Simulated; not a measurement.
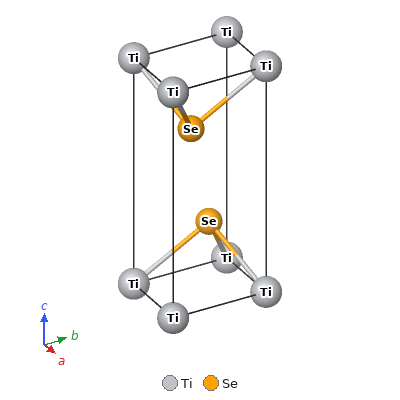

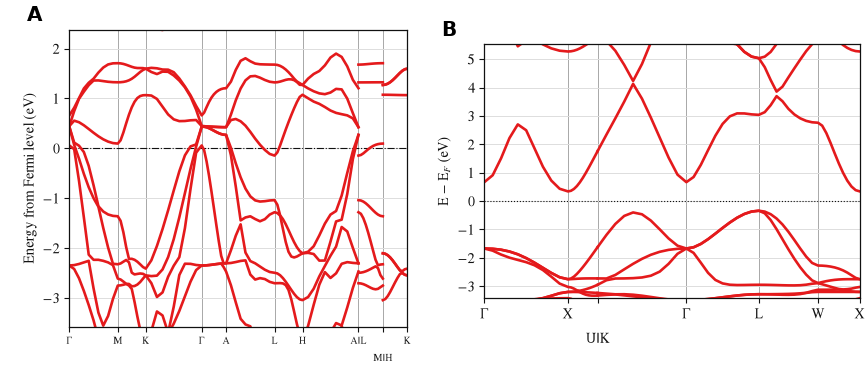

The first picture shows a structure, the second two computed band structures of different materials (energies from the Fermi level, put mid-gap where there is a gap). The structure was calculated with DFT, PBE, plane waves, PAW, no spin polarisation.

### Which plot belongs to the structure shown?

A. The structure is TiSe$_{2}$, space group P-3m1 (No. 164), 3 atoms in the cell, 1T (CdI2) bulk type, and the calculation gives a metal. The other plot: B is AgI, space group Fm-3m, 2 atoms in the cell (PBE, gap 0.7 eV).

Run times: of two timed runs behind this (PBE band structure), the shorter needed 2 s of wall time and the longer 3.5 s, on 2 to 4 threads of Arm Neoverse N1 or Intel Xeon Platinum 8375C (Ice Lake). Shared hosts; development build.
